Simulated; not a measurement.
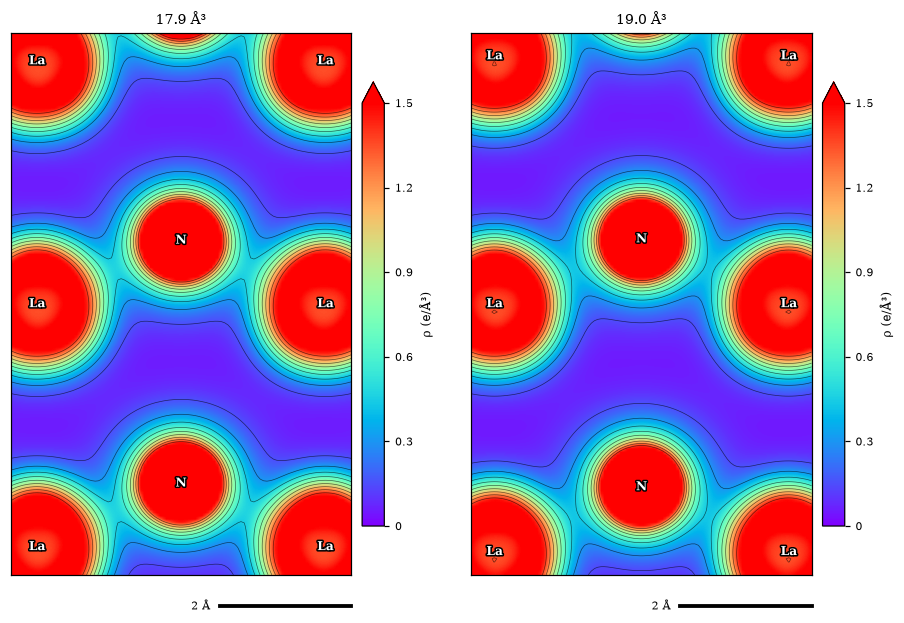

LaN. The valence electron density of cells scaled evenly to different volumes (given per atom above each panel), on the (100) plane of each (indices in the axes of the cell below), at one length scale and on one colour scale.

A structure from a database of computed crystals, not necessarily the ambient phase.

The calculation used Kohn-Sham DFT of a periodic cell, r2SCAN, built-in PAW.

The density is the valence pseudo-density of a PAW calculation; it isn't the true density close to the nuclei.

The largest cell:

```yaml
crystal:
  lattice:
    - [4.48801, 0.00000, 0.00000]
    - [0.00000, 4.48801, 0.00000]
    - [0.00000, 0.00000, 3.78098]
  atoms:
    - { symbol: La, position: [0.00000, 0.50000, 0.73851] }
    - { symbol: La, position: [0.50000, 0.00000, 0.26149] }
    - { symbol: N, position: [0.00000, 0.00000, 0.00000] }
    - { symbol: N, position: [0.50000, 0.50000, 0.00000] }
```

| volume (Å³/atom) | La–N contact in the plane (Å) | ρ at its midpoint (e/Å³) | pressure (GPa) | gap on the mesh (eV) | 
| --- | --- | --- | --- | --- |
| 17.92 | 2.403 | 0.510 | 4.0 | 2.01 | 
| 18.67 | 2.436 | ? | ? | ? | 
| 19.04 | 2.452 | 0.463 | −3.1 | 2.00 | 

Question: What values belong in the row with question marks?

Answer: Over the known rows ln ρ falls by 1.97 per Å of La–N distance (the line through the two), which gives 0.478 e/Å³ at 2.436 Å; the calculation gives 0.478 e/Å³. For the pressure, a straight line in volume between the neighbouring rows gives −0.8 GPa; the calculation gives −0.9. For the gap on the mesh, a straight line in volume between the neighbouring rows gives 2.00 eV; the calculation gives 2.01.

Wall time of the runs with 4 atoms in the input: r2SCAN single point (2 runs), 11 to 12 s each; r2SCAN band structure, 32 s. They ran on one thread of Intel Xeon at 2.3 GHz. Launch command: `dft run input.yaml --threads 1 --pin off --max-ram 3584MiB --backend cpu --events-out ev --progress --plain --runs-dir out`. Each time covers all that its run computed. The hosts were shared with other jobs. The program was a development build.
